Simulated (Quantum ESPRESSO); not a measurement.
**Run report: Cu, single-point calculation**

Cu (I4/mmm, 1 atom in the cell), computed with Kohn-Sham DFT of a periodic cell, LDA, GBRV 1.5 LDA, no spin polarisation (Quantum ESPRESSO 7.5).

The structure derives from a Materials Project entry.

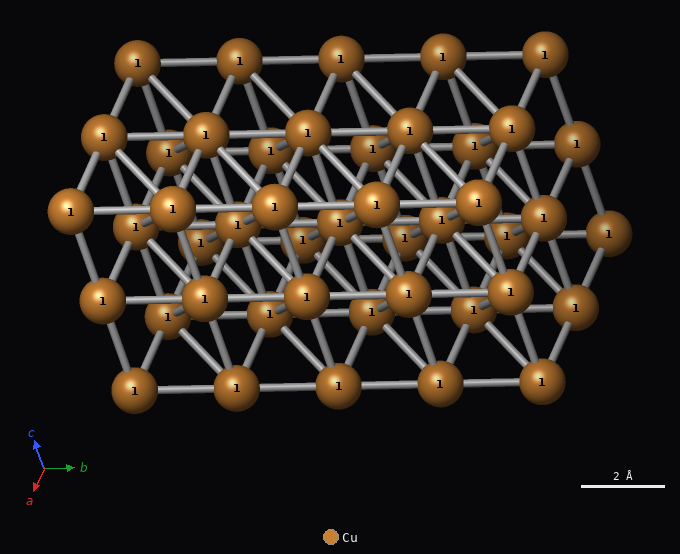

Fig. 1: The structure (ball-and-stick view of the cell of the calculation, repeated 2 × 4 × 2, seen at an oblique angle; atoms are numbered from 1 in the order of the input).

Summary:

| quantity | value |
| --- | --- |
| outcome | converged |
| space group (tolerance 0.01 Å) | I4/mmm (139) |
| electrons treated | 19 |
| free energy | −5490.5396 eV |
| Fermi energy | 16.222 eV |
| gap on the k-point mesh | none (metallic) |
| pressure | −7.65 GPa |
| largest force (length of the vector) | under 0.001 eV/Å |
| hardware | 1 thread of Intel Xeon @ 2.50GHz (Skylake/Cascade Lake), 12 GiB of memory available, shared host |
| wall time | 67 s |
| peak memory | 0.1 GiB |

The cell is under a tension of 7.7 GPa at this level, so it is not at its volume of zero pressure.

Input:
```
&CONTROL
  calculation = 'scf'
  prefix = 'pwscf'
  outdir = './tmp'
  pseudo_dir = './pseudo'
  tprnfor = .true.
  tstress = .true.
  disk_io = 'nowf'
/
&SYSTEM
  ibrav = 0
  nat = 1
  ntyp = 1
  ecutwfc = 56
  ecutrho = 448
  nbnd = 16
  occupations = 'smearing'
  smearing = 'fd'
  degauss = 0.00367493
/
&ELECTRONS
  conv_thr = 2d-10
  electron_maxstep = 120
  mixing_beta = 0.5
/
ATOMIC_SPECIES
Cu    63.5460 cu_lda_v1.2.uspp.F.UPF
CELL_PARAMETERS angstrom
  -1.4427933200    1.4427933200    1.3760814500
   1.4427933200   -1.4427933200    1.3760814500
   1.4427933200    1.4427933200   -1.3760814500
ATOMIC_POSITIONS crystal
Cu     0.0000000000    0.0000000000    0.0000000000
K_POINTS automatic
13 13 13 0 0 0
```

Launched with:
```bash
OMP_NUM_THREADS=1 pw.x -in pw.in > pw.out
```

The program's output:
```
This program is part of the open-source Quantum ESPRESSO suite
     for quantum simulation of materials; please cite
         "P. Giannozzi et al., J. Phys.:Condens. Matter 21 395502 (2009);
         "P. Giannozzi et al., J. Phys.:Condens. Matter 29 465901 (2017);
         "P. Giannozzi et al., J. Chem. Phys. 152 154105 (2020);
          URL
     in publications or presentations arising from this work. More details at

     Message from routine setup:
     using ibrav=0 with symmetry is DISCOURAGED, use correct ibrav instead

     G-vector sticks info
     --------------------
     sticks:   dense  smooth     PW     G-vecs:    dense   smooth      PW
     Sum         713     363    121                12397     4353     879

     Using Slab Decomposition

     bravais-lattice index     =            0
     lattice parameter (alat)  =       4.6508  a.u.
     unit-cell volume          =      77.3231 (a.u.)^3
     number of atoms/cell      =            1
     number of atomic types    =            1
     number of electrons       =        19.00
     number of Kohn-Sham states=           16
     kinetic-energy cutoff     =      56.0000  Ry
     charge density cutoff     =     448.0000  Ry
     scf convergence threshold =      2.0E-10
     mixing beta               =       0.5000
     number of iterations used =            8  plain     mixing
     Exchange-correlation= SLA  PZ   NOGX NOGC
                           (   1   1   0   0   0   0   0)

     celldm(1)=   4.650764  celldm(2)=   0.000000  celldm(3)=   0.000000
     celldm(4)=   0.000000  celldm(5)=   0.000000  celldm(6)=   0.000000

     crystal axes: (cart. coord. in units of alat)
               a(1) = (  -0.586244   0.586244   0.559138 )
               a(2) = (   0.586244  -0.586244   0.559138 )
               a(3) = (   0.586244   0.586244  -0.559138 )

     reciprocal axes: (cart. coord. in units 2 pi/alat)
               b(1) = ( -0.000000  0.852887  0.894234 )
               b(2) = (  0.852887 -0.000000  0.894234 )
               b(3) = (  0.852887  0.852887  0.000000 )

     PseudoPot. # 1 for Cu read from file:
     cu_lda_v1.2.uspp.F.UPF
     Pseudo is Ultrasoft + core correction, Zval = 19.0
     Generated by new atomic code, or converted to UPF format
     Using radial grid of  867 points,  6 beta functions with:
                l(1) =   0
                l(2) =   0
                l(3) =   1
                l(4) =   1
                l(5) =   2
                l(6) =   2
     Q(r) pseudized with  8 coefficients,  rinner =    1.150   1.150   1.150
                                                       1.150   1.150

     atomic species   valence    mass     pseudopotential
     Cu               19.00    63.54600     Cu( 1.00)

     16 Sym. Ops., with inversion, found

   Cartesian axes

     site n.     atom                  positions (alat units)
         1        Cu     tau(   1) = (   0.0000000   0.0000000   0.0000000  )

     number of k points=   196  Fermi-Dirac smearing, width (Ry)=  0.0037

     Number of k-points >= 100: set verbosity='high' to print them.

     Dense  grid:    12397 G-vectors     FFT dimensions: (  32,  32,  32)

     Smooth grid:     4353 G-vectors     FFT dimensions: (  24,  24,  24)

     Check: negative core charge=   -0.000002

     Initial potential from superposition of free atoms

     starting charge      18.0000, renormalised to      19.0000
     Starting wfcs are   13 randomized atomic wfcs +    3 random wfcs

     Self-consistent Calculation

     iteration #  1     ecut=    56.00 Ry     beta= 0.50
     Davidson diagonalization with overlap
     ethr =  1.00E-02,  avg # of iterations =  5.8

     total energy              =    -400.87092762 Ry
     estimated scf accuracy    <       5.31081119 Ry

     iteration #  2     ecut=    56.00 Ry     beta= 0.50
     Davidson diagonalization with overlap
     ethr =  1.00E-02,  avg # of iterations =  2.9

     total energy              =    -402.98536582 Ry
     estimated scf accuracy    <       5.69113414 Ry

     iteration #  3     ecut=    56.00 Ry     beta= 0.50
     Davidson diagonalization with overlap
     ethr =  1.00E-02,  avg # of iterations =  2.0

     total energy              =    -403.56166986 Ry
     estimated scf accuracy    <       0.27646922 Ry

     iteration #  4     ecut=    56.00 Ry     beta= 0.50
     Davidson diagonalization with overlap
     ethr =  1.46E-03,  avg # of iterations =  1.3

     total energy              =    -403.57359319 Ry
     estimated scf accuracy    <       0.10983029 Ry

     iteration #  5     ecut=    56.00 Ry     beta= 0.50
     Davidson diagonalization with overlap
     ethr =  5.78E-04,  avg # of iterations =  1.1

     total energy              =    -403.52021720 Ry
     estimated scf accuracy    <       0.14742823 Ry

     iteration #  6     ecut=    56.00 Ry     beta= 0.50
     Davidson diagonalization with overlap
     ethr =  5.78E-04,  avg # of iterations =  2.0

     total energy              =    -403.54727713 Ry
     estimated scf accuracy    <       0.00224238 Ry

     iteration #  7     ecut=    56.00 Ry     beta= 0.50
     Davidson diagonalization with overlap
     ethr =  1.18E-05,  avg # of iterations =  2.3

     total energy              =    -403.54796657 Ry
     estimated scf accuracy    <       0.00094798 Ry

     iteration #  8     ecut=    56.00 Ry     beta= 0.50
     Davidson diagonalization with overlap
     ethr =  4.99E-06,  avg # of iterations =  2.0

     total energy              =    -403.54705971 Ry
     estimated scf accuracy    <       0.00488650 Ry

     iteration #  9     ecut=    56.00 Ry     beta= 0.50
     Davidson diagonalization with overlap
     ethr =  4.99E-06,  avg # of iterations =  1.2

     total energy              =    -403.54726454 Ry
     estimated scf accuracy    <       0.00080271 Ry

     iteration # 10     ecut=    56.00 Ry     beta= 0.50
     Davidson diagonalization with overlap
     ethr =  4.22E-06,  avg # of iterations =  1.0

     total energy              =    -403.54737950 Ry
     estimated scf accuracy    <       0.00029951 Ry

     iteration # 11     ecut=    56.00 Ry     beta= 0.50
     Davidson diagonalization with overlap
     ethr =  1.58E-06,  avg # of iterations =  1.0

     total energy              =    -403.54711350 Ry
     estimated scf accuracy    <       0.00080314 Ry

     iteration # 12     ecut=    56.00 Ry     beta= 0.50
     Davidson diagonalization with overlap
     ethr =  1.58E-06,  avg # of iterations =  2.0

     total energy              =    -403.54721839 Ry
     estimated scf accuracy    <       0.00000100 Ry

     iteration # 13     ecut=    56.00 Ry     beta= 0.50
     Davidson diagonalization with overlap
     ethr =  5.24E-09,  avg # of iterations =  2.1

     total energy              =    -403.54721705 Ry
     estimated scf accuracy    <       0.00000438 Ry

     iteration # 14     ecut=    56.00 Ry     beta= 0.50
     Davidson diagonalization with overlap
     ethr =  5.24E-09,  avg # of iterations =  3.0

     total energy              =    -403.54721416 Ry
     estimated scf accuracy    <       0.00003848 Ry

     iteration # 15     ecut=    56.00 Ry     beta= 0.50
     Davidson diagonalization with overlap
     ethr =  5.24E-09,  avg # of iterations =  2.9

     total energy              =    -403.54721819 Ry
     estimated scf accuracy    <       0.00000065 Ry

     iteration # 16     ecut=    56.00 Ry     beta= 0.50
     Davidson diagonalization with overlap
     ethr =  3.43E-09,  avg # of iterations =  1.0

     total energy              =    -403.54721827 Ry
     estimated scf accuracy    <       0.00000004 Ry

     iteration # 17     ecut=    56.00 Ry     beta= 0.50
     Davidson diagonalization with overlap
     ethr =  2.29E-10,  avg # of iterations =  2.0

     total energy              =    -403.54721841 Ry
     estimated scf accuracy    <       0.00000015 Ry

     iteration # 18     ecut=    56.00 Ry     beta= 0.50
     Davidson diagonalization with overlap
     ethr =  2.29E-10,  avg # of iterations =  2.4

     total energy              =    -403.54721847 Ry
     estimated scf accuracy    <       0.00000143 Ry

     iteration # 19     ecut=    56.00 Ry     beta= 0.50
     Davidson diagonalization with overlap
     ethr =  2.29E-10,  avg # of iterations =  1.0

     total energy              =    -403.54721805 Ry
     estimated scf accuracy    <       0.00000126 Ry

     iteration # 20     ecut=    56.00 Ry     beta= 0.50
     Davidson diagonalization with overlap
     ethr =  2.29E-10,  avg # of iterations =  3.0

     total energy              =    -403.54721825 Ry
     estimated scf accuracy    <          7.8E-10 Ry

     iteration # 21     ecut=    56.00 Ry     beta= 0.50
     Davidson diagonalization with overlap
     ethr =  4.12E-12,  avg # of iterations =  2.0

     End of self-consistent calculation

     Number of k-points >= 100: set verbosity='high' to print the bands.

     the Fermi energy is    16.2222 ev

!    total energy              =    -403.54721825 Ry
     estimated scf accuracy    <          3.3E-12 Ry
     smearing contrib. (-TS)   =      -0.00019605 Ry
     internal energy E=F+TS    =    -403.54702219 Ry

     The total energy is F=E-TS. E is the sum of the following terms:
     one-electron contribution =    -264.16225458 Ry
     hartree contribution      =     143.61206543 Ry
     xc contribution           =     -38.25115044 Ry
     ewald contribution        =    -244.74568261 Ry

     convergence has been achieved in  21 iterations

     Forces acting on atoms (cartesian axes, Ry/au):

     atom    1 type  1   force =     0.00000000    0.00000000    0.00000000

     Total force =     0.000000     Total SCF correction =     0.000000

     Computing stress (Cartesian axis) and pressure

          total   stress  (Ry/bohr**3)                   (kbar)     P=      -76.55
  -0.00051426   0.00000000   0.00000000          -75.65        0.00        0.00
   0.00000000  -0.00051426   0.00000000            0.00      -75.65        0.00
   0.00000000   0.00000000  -0.00053252            0.00        0.00      -78.34

=------------------------------------------------------------------------------=
   JOB DONE.
=------------------------------------------------------------------------------=
```

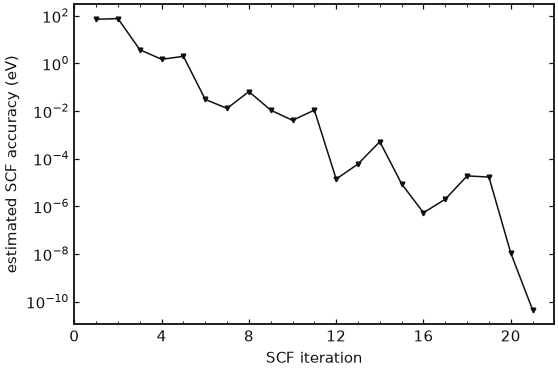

Fig. 2: Convergence of the self-consistent field: estimated SCF accuracy against the iteration. The field takes 21 iterations in all.
